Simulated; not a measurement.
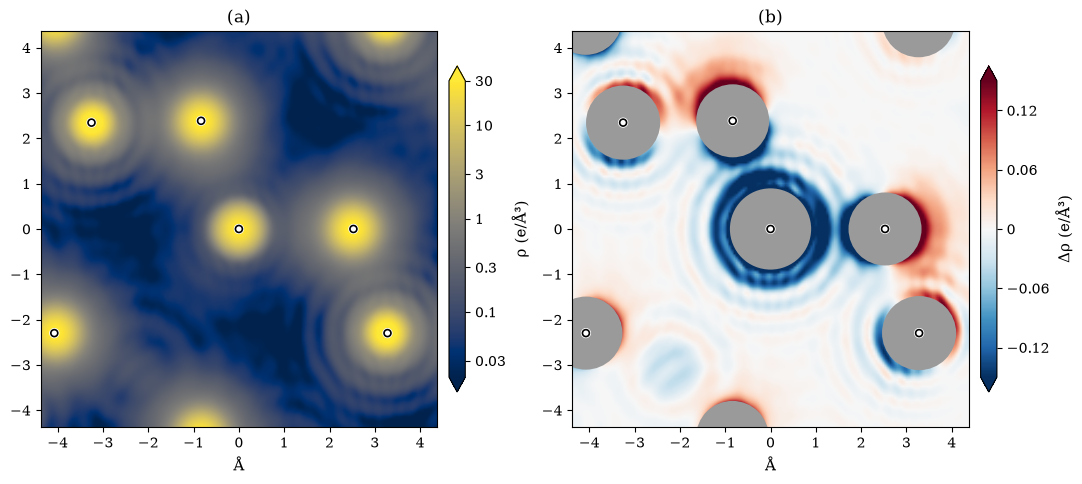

A point defect in GaAs, in a 48-site supercell (relaxed): (a) valence pseudo-density and (b) its difference from the perfect crystal, on a plane through the defect site (centre) and two of its neighbours; periodic copies of the defect may show near the edges. Circles mark nuclei; grey discs cover the cores in (b).

Host space group P6_3mc; k mesh 2×2×2, Gaussian smearing of 0.05 eV; spin-polarised. The host cell comes from a database of computed structures, not from a measurement. The defect started at one place with small seeded moments; other sites and spin states weren't tried.

The calculation used DFT PBE, scalar-relativistic, plane waves, PAW.

> Which defect is it: Mg on a gallium site, an arsenic vacancy or interstitial Li?

Mg on a gallium site: the site holds an atom whose density differs from that of its host twins. Counted by group (filled d shells left out), the cell holds 1 valence electron fewer than the perfect one, and no moment. The electron count is odd, yet no moment remains: both spins share partly filled bands (by smearing, or filled at some k-points only), which isn't shown to be the ground state.

Run times: 2.2 min (neutral defect) and 12 s (perfect supercell), on 8 threads of Intel(R) Xeon(R) 6975P-C (Granite Rapids) (shared host).
